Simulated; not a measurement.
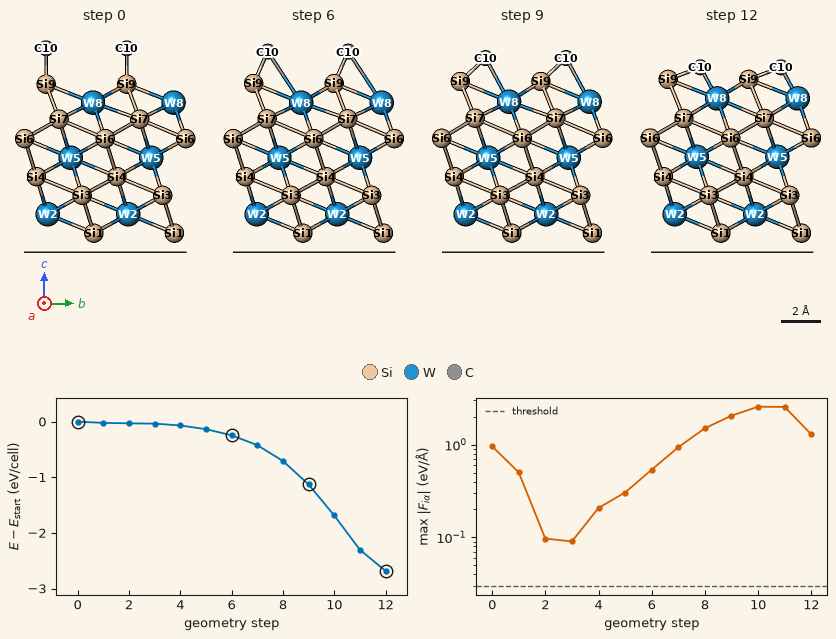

Frames of a constrained relaxation of a slab of composition Si6W3C (cut from the I4/mmm phase), marked on the history of the run. The picture is a ball-and-stick view of the 2 × 2 repeat of the cell, outlined in the plane, without the vacuum, seen along the a axis.

Case: C put at a top Si site. The slab is the (1 0 1) face of Si2W with C on it. 4 atoms are held fixed.

Computed with an electronic-structure code, DFT PBEsol, scalar-relativistic, plane waves, PAW.

Input
```yaml
crystal:
  lattice:
    - [3.2024995622, 0.0, 0.0]
    - [-1.6012497811, 4.2232001613, 0.0]
    - [0.0, 0.0, 26.9092506114]
  atoms:
    - { symbol: Si, position: [0.4301706655, 0.860341331, 0.3158765037] }
    - { symbol: W, position: [0.1437589313, 0.2875178626, 0.3527131646] }
    - { symbol: Si, position: [0.8573471971, 0.7146943943, 0.3895498253] }
    - { symbol: Si, position: [0.5739295968, 0.1478591936, 0.4260013975] }
    - { symbol: W, position: [0.2864726639, 0.5728754132, 0.4627559928] }
    - { symbol: Si, position: [0.0007512532, 0.0014566032, 0.5000789027] }
    - { symbol: Si, position: [0.714878813, 0.4290563263, 0.5379624451] }
    - { symbol: W, position: [0.4249673995, 0.8495558617, 0.5702575827] }
    - { symbol: Si, position: [0.1348209308, 0.2685091698, 0.6061027524] }
    - { symbol: C, position: [0.1348209308, 0.2685091698, 0.6759672027] }
basis:
  ecutwfc: 420
kpoints:
  mp_grid: { grid: [10, 7, 1] }
hamiltonian:
  xc: pbesol
scf:
  occupations: { method: gaussian, width: 0.1 }
output:
  forces: true
  eigenvalues: true
relax:
  adjacent_minimum: "off"
  f_tol: 0.03
  max_steps: 70
  constraints: [{ sites: [0, 1, 2, 3] }]
efield:
  axis: 3
  dipole_correction: true
  ramp_width: 0.04
```

Command:
```bash
dft run input.yaml --threads 2 --pin off --max-ram 5120MiB --backend cpu --events-out ev --progress --plain --runs-dir out
```

Describe the path.

The run was cut off at its time limit before the relaxation converged, so the last structure is only a point on the way. The energy falls by 2.684 eV per cell of the calculation in 12 geometry steps. Largest force component: 0.96 eV/Å at the start, 1.3 eV/Å at the end. The atom that moves furthest is C10 (1.75 Å at 55° to the normal (−c side)). By element the largest moves are C 1.75 Å, Si 0.36 Å, W 0.26 Å. The cell doesn't change. Among the contacts that change: W8–C10 3.757 → 1.854 Å, Si7–Si9 2.527 → 2.742 Å, Si7–Si9 (another image) 2.527 → 2.711 Å, Si6–W8 2.557 → 2.728 Å. New near contacts form: W8–C10 (3.76 → 1.85 Å). Bond angles that change, for instance: Si7–Si9–C10 136.5° → 85.6°, Si7–Si9–C10 136.5° → 92.0°, W8–Si9–C10 112.0° → 145.2°. From step 0 to 6: C10 moves most (0.69 Å), energy −0.245 eV per cell of the calculation. From step 6 to 9: C10 moves most (0.58 Å), energy −0.883 eV per cell of the calculation. From step 9 to 12: C10 moves most (0.58 Å), energy −1.555 eV per cell of the calculation.

```tsv
step	E − E(0), meV/atom	largest force component, eV/Å
0	0.00	0.9602
1	-2.27	0.5033
2	-3.05	0.0970
3	-3.59	0.0904
4	-6.85	0.2078
5	-13.52	0.3049
6	-24.51	0.5371
7	-42.23	0.9380
8	-70.70	1.5039
9	-112.84	2.0535
10	-168.68	2.5670
11	-230.31	2.5527
12	-268.39	1.2915
```

Limits of the set-up: the periodic images lie only 3.2 Å apart, so the values are limited by the cell's size.

The PBEsol relaxation behind this (10 atoms in its input) was stopped at its time limit after 6.5 min of wall time on 2 threads of Intel Xeon Platinum 8259CL (Skylake/Cascade Lake), with a peak memory of 0.91 GiB. The host was shared, so the time is rough. The program was a development build.
